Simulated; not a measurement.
## Rb₂MgF₄: an electron-density study

Space group I4/mmm; the calculation finds a residual pressure of about 3 GPa at this fixed cell. The cell comes from a database of computed structures, not from a measurement.

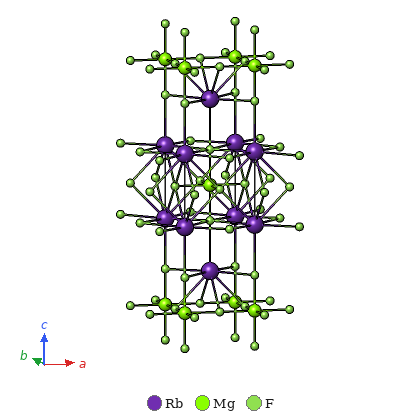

The conventional cell.

The calculation's input:

```
crystal:
  lattice:
    - [0.0, -4.0447250178, 0.0]
    - [4.0447250178, 0.0, 0.0]
    - [-2.0223625089, 2.0223625089, 6.8858340777]
  atoms:
    - { symbol: Rb, position: [0.6491713, 0.6491713, 0.2983426] }
    - { symbol: Rb, position: [0.3508287, 0.3508287, 0.7016574] }
    - { symbol: Mg, position: [0.0, 0.0, 0.0] }
    - { symbol: F, position: [0.0, 0.5, 0.0] }
    - { symbol: F, position: [0.5, 0.0, 0.0] }
    - { symbol: F, position: [0.85498308, 0.85498308, 0.70996616] }
    - { symbol: F, position: [0.14501692, 0.14501692, 0.29003384] }
basis:
  ecutwfc: 420
  fft_grid_basis: typed
kpoints:
  mp_grid: { grid: [6, 6, 6] }
hamiltonian:
  xc: pbe
  pseudopotentials: { kind: paw }
scf:
  occupations: { method: gaussian, width: 0.05 }
output:
  forces: true
  stress: true
  eigenvalues: true
  bader: true
  write_density: true
  volumetric_format: npy
  elf: true
```

Launched as:

```sh
dft run input.yaml --threads 2 --pin off --max-ram 4096MiB --backend cpu --events-out ev --progress --plain --runs-dir out
```

The picture shows the conventional cell (a = 4.04 Å, b = 4.04 Å, c = 13.77 Å, α = 90.00°, β = 90.00°, γ = 90.00°).

Level of theory: DFT PBE, scalar-relativistic, plane waves, PAW.

Core electrons are frozen (PAW), so the maps are meaningful between the atoms, not at the nuclei.

### 1. Bonding charge

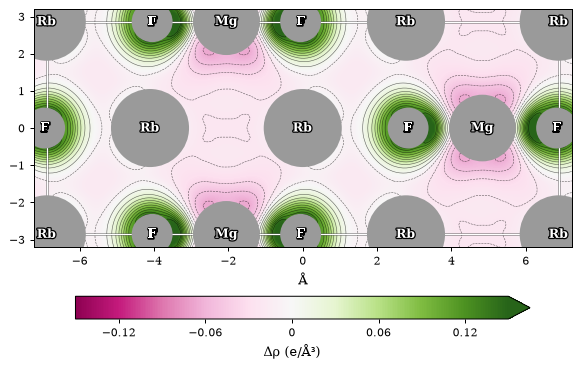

Density of the crystal less the sum of free-atom densities: a map on the (110) plane of the conventional cell, with grey discs over the atomic cores. Cores are masked to 1.0 Å (Rb), 0.9 Å (Mg) and 0.6 Å (F).

Question: Read the map: where is density gained and where lost?

Answer: F–Mg (2.00 Å): Δρ is +0.04 e/Å³ at the midpoint (close to a masked core, so read it with care). F–Rb (2.83 Å): Δρ is about zero at the midpoint, so little or no bond charge builds up halfway. Mg–Rb (3.52 Å): Δρ is −0.03 e/Å³ at the midpoint. Over the whole cell, outside the masked cores, the largest gain lies at the edge of the masked core of F, and the largest loss lies at the edge of the masked core of Mg. In all about 0.21 e an atom is rearranged against the free atoms. Bader charges: Rb +0.88, Mg +1.77 and F −0.88 e.

### 2. Doping

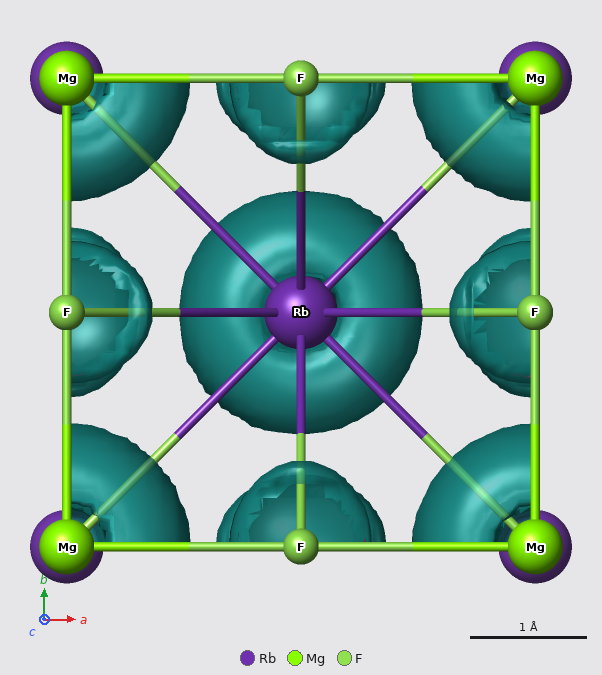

*Where the hole sits when 0.2 electron is taken from the 7-atom cell of the calculation (uniform compensating background, atoms fixed); the change of density for each carrier, counted positive where the carrier is: teal surfaces at +0.02 and pink ones at −0.02 1/Å³, in the conventional cell seen along the c axis (the regions close to the nuclei are left out). Cores are masked to 1.0 Å (Rb), 0.9 Å (Mg) and 0.6 Å (F).*

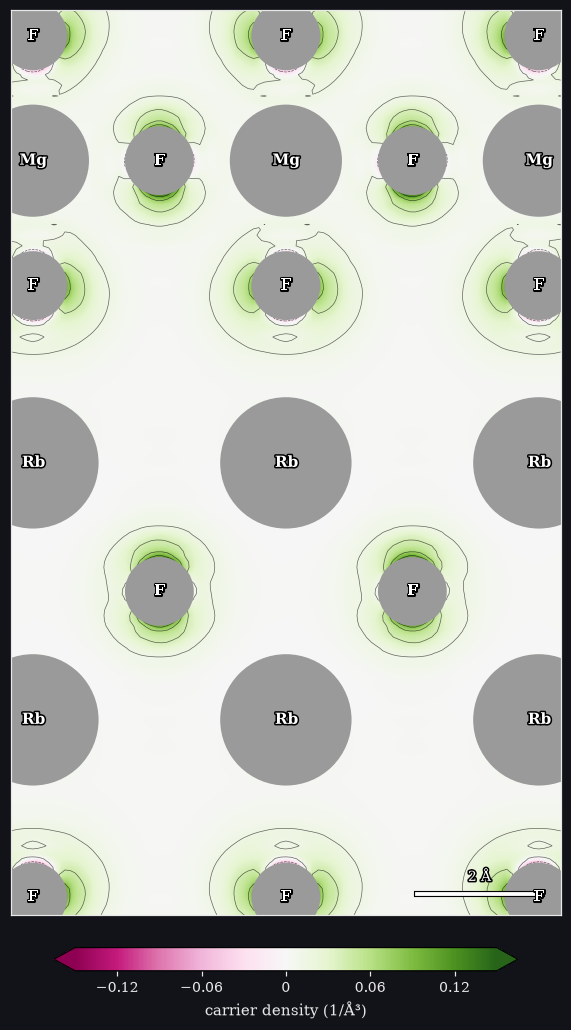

Second picture: a map on the (100) plane of the conventional cell, with grey discs over the atomic cores.

Question: Describe the change of density.

Answer: Summed over atomic cells sized by the Bader volumes, the hole divides as F about 80 %, Rb about 20 % and Mg little; the most favoured element is F, which fills 55 % of the volume.
Over the whole cell, outside the cores, it is densest at the edge of the masked core of F.
The counter-flow of charge adds up to under 0.1 e for each carrier.
These are shares of the net change, screening included; the states that take the carrier can be more concentrated.

### 3. Change of volume

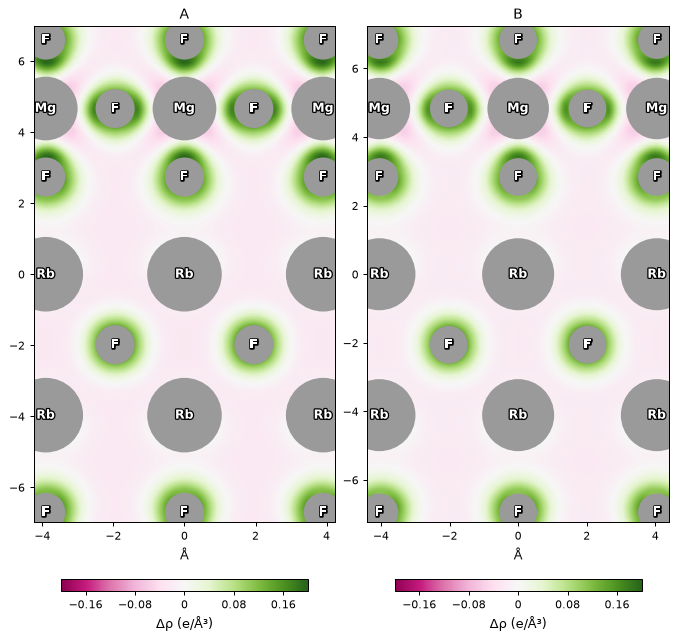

Rb₂MgF₄: deformation density on the (010) plane of the conventional cell at two volumes, with the same fractional coordinates and one colour scale. Grey discs cover the cores. Panel A has 90 % of the volume of panel B.

Question: What changes between the database cell and the scaled one?

Answer: From B to A, F–Rb goes from 2.83 to 2.74 Å, and Δρ at its midpoint stays at about zero.
The pressure is 3 GPa in B and 11 GPa in A.
Bader charges in B: Rb +0.88, Mg +1.77 and F −0.88 e; in A: Rb +0.87, Mg +1.76 and F −0.88 e.
The rearranged charge is 0.21 e an atom in B and 0.20 e in A.
The scaled cell isn't relaxed: forces reach 0.6 eV/Å.

### 4. Moving an atom

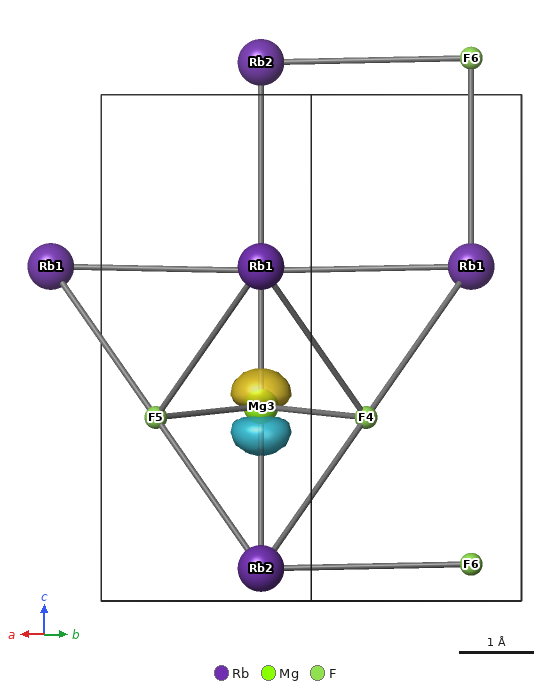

Rb₂MgF₄: one atom of the 7-atom cell (and its periodic copies) was moved a little. Density after less density before, yellow at +3 and cyan at −3 e/Å³, seen along [110]; cell a = 4.04 Å, b = 4.04 Å, c = 7.46 Å, α = 105.74°, β = 105.74°, γ = 90.00°. The lobes lie largely inside the PAW sphere, where the density is a smoothed one.

Question: Find the displaced atom and its direction.

Answer: Mg3 moved towards the yellow lobe, upwards in the picture. In the run the shift was 0.15 Å along [1 1 2] in the axes of the cell drawn.

Question: How much does the computed force on the atom change?

Answer: The force on it changes by 2.06 eV/Å along the move, against it: a stiffness of about 14 eV/Å² for this sublattice shift.

### 5. Putting it together

The two pressures give a mean stiffness −ΔP/Δln V of about 77 GPa over this range, with the atoms held at their fractional positions.

Timing: 4 timed runs behind this (inputs of 7 atoms) needed 28 to 32 s of wall time each, on 2 threads of Arm Neoverse N1. The hosts were shared, so the times are rough. The program was a development build.
